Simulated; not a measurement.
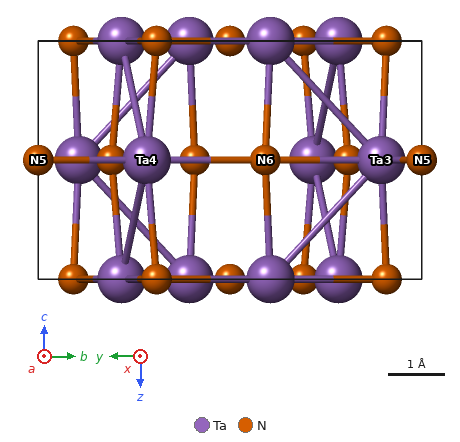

Energy scan for solid Ta$_{4}$N$_{5}$ (I4/m), in which the cell is strained along z alone, with the atoms kept at their fractional coordinates. x, y and z are the Cartesian axes of the input. The picture shows the reference cell. A ball-and-stick model of the conventional cell (2 times the calculation's cell), seen along the a axis. Lengths and directions refer to the drawn axes.

These are results of an electronic-structure code, DFT r2SCAN, scalar-relativistic, plane waves, PAW, not measurements. Set-up: plane-wave cutoff 500 eV; k-point mesh 12 × 12 × 12; occupations gaussian; smearing width 0.15 eV; no spin polarisation. Energies (free energies at the smearing named) are counted from the relaxed crystal.

```
Ta N
1.0
    -3.43270    3.43270    2.13188
     3.43270   -3.43270    2.13188
     3.43270    3.43270   -2.13188
Ta N
4 5
Direct
  0.78294 0.60561 0.38854
  0.39439 0.78294 0.17733
  0.60561 0.21706 0.82267
  0.21706 0.39439 0.61146
  0.50000 0.50000 0.00000
  0.90830 0.30852 0.21682
  0.69148 0.90830 0.59978
  0.30852 0.09170 0.40022
  0.09170 0.69148 0.78318
```

Q: Give the energy at each point (the strain: −0.020, −0.010, 0.000, 0.005, 0.015).

A:
| strain | E − E(ref) (meV/atom) |
| --- | --- |
| −0.020 | 12.3 |
| −0.010 | 3.1 |
| 0.000 | 0.0 |
| 0.005 | 0.5 |
| 0.015 | 5.5 |

Of the computed points the lowest is at the strain 0.00, 0.0 meV/atom. The curvature at zero strain, (1/V) d²E/dε², is about 790 GPa; it is C₃₃ with clamped ions. The distortion keeps the space group I4/m. At the strain −0.02 the cell of the drawing goes c 4.264 → 4.178 Å.

Time and hardware: 5 of the runs behind this (r2SCAN single point; inputs of 9 atoms) needed 2.1 to 2.2 min of wall time each (median 2.2 min), on 2 threads of Intel Xeon at 2.5 GHz (Skylake/Cascade Lake). Launch command: `dft run input.yaml --threads 2 --pin off --max-ram 5120MiB --backend cpu --events-out ev --progress --plain --runs-dir out`. The hosts were shared with other jobs. The program was a development build.
